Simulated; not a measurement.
Input of the run:

```
crystal:
  lattice:
    - [3.8590823643, 0.0, 0.0]
    - [0.0, 9.4497706304, 0.0]
    - [0.0, 0.0, 26.1345385025]
  atoms:
    - { symbol: P, position: [0.5, 0.9168800115, 0.2869765617] }
    - { symbol: Al, position: [0.5, 0.6667729309, 0.2870313701] }
    - { symbol: Ga, position: [0.0, 0.3335458618, 0.329630577] }
    - { symbol: P, position: [0.0, 0.5834387812, 0.3296853854] }
    - { symbol: P, position: [0.5, 0.2504258733, 0.3721749753] }
    - { symbol: Al, position: [0.5, 0.0003187927, 0.3722297838] }
    - { symbol: Ga, position: [0.0, 0.6670917236, 0.4148289906] }
    - { symbol: P, position: [0.0, 0.9169846429, 0.4148837991] }
    - { symbol: P, position: [0.5, 0.5839717351, 0.4573733889] }
    - { symbol: Al, position: [0.5, 0.3338646544, 0.4574281974] }
    - { symbol: Ga, position: [0.0, 0.0006375853, 0.5000274042] }
    - { symbol: P, position: [0.0, 0.2505305047, 0.5000822127] }
    - { symbol: P, position: [0.5, 0.9175175968, 0.5425718026] }
    - { symbol: Al, position: [0.5, 0.6674105162, 0.5426266111] }
    - { symbol: Ga, position: [0.0, 0.3341834471, 0.5852258179] }
    - { symbol: P, position: [0.0, 0.5840763665, 0.5852806264] }
    - { symbol: P, position: [0.5, 0.2510634586, 0.6277702162] }
    - { symbol: Al, position: [0.5, 0.000956378, 0.6278250247] }
    - { symbol: Ga, position: [0.0, 0.6677293089, 0.6704242315] }
    - { symbol: P, position: [0.0, 0.9176222283, 0.67047904] }
    - { symbol: P, position: [0.5, 0.5846093204, 0.7129686299] }
    - { symbol: Al, position: [0.5, 0.3345022398, 0.7130234383] }
basis:
  ecutwfc: 420
kpoints:
  mp_grid: { grid: [2, 2, 1] }
hamiltonian:
  xc: pbesol
scf:
  occupations: { method: gaussian, width: 0.05 }
output:
  forces: true
  stress: true
  eigenvalues: true
efield:
  axis: 3
  dipole_correction: true
  ramp_width: 0.04
```

Launched with:
```bash
dft run input.yaml --threads 2 --pin off --max-ram 5120MiB --backend cpu --events-out ev --progress --plain --runs-dir out
```

What does the potential across the slab give for the work function?

The work function is 5.19 eV at the right face and 4.13 eV at the left. The vacuum level is 1.07 eV higher at the right than at the left, so the slab carries a dipole along its normal; the ramp in the vacuum, at or near the edge of the plot, is the dipole correction that keeps each side flat. The outermost atoms are 11.1 Å apart, which leaves 15.0 Å of vacuum in a cell 26.1 Å high.

The atoms aren't at rest in this cell (largest force 1.7 eV/Å), so the relaxed material can differ.

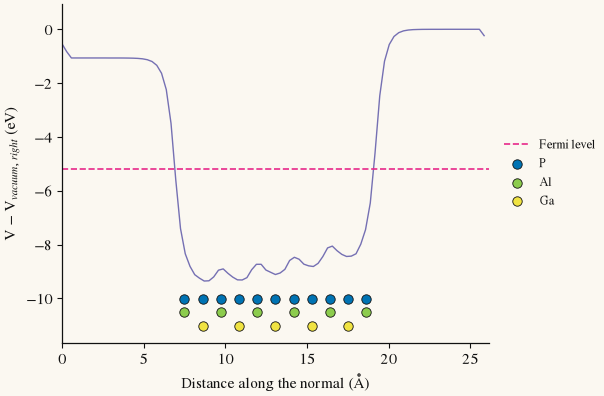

Plane-averaged electrostatic potential energy of an electron across the slab; circles at the bottom mark the heights of the atoms.

Timing: the PBEsol single point behind this (22 atoms in its input) took 12 s of wall time on 2 threads of Intel Xeon 6975P-C (Granite Rapids), with a peak memory of 1.6 GiB. The host was shared with other jobs. The program was a development build.
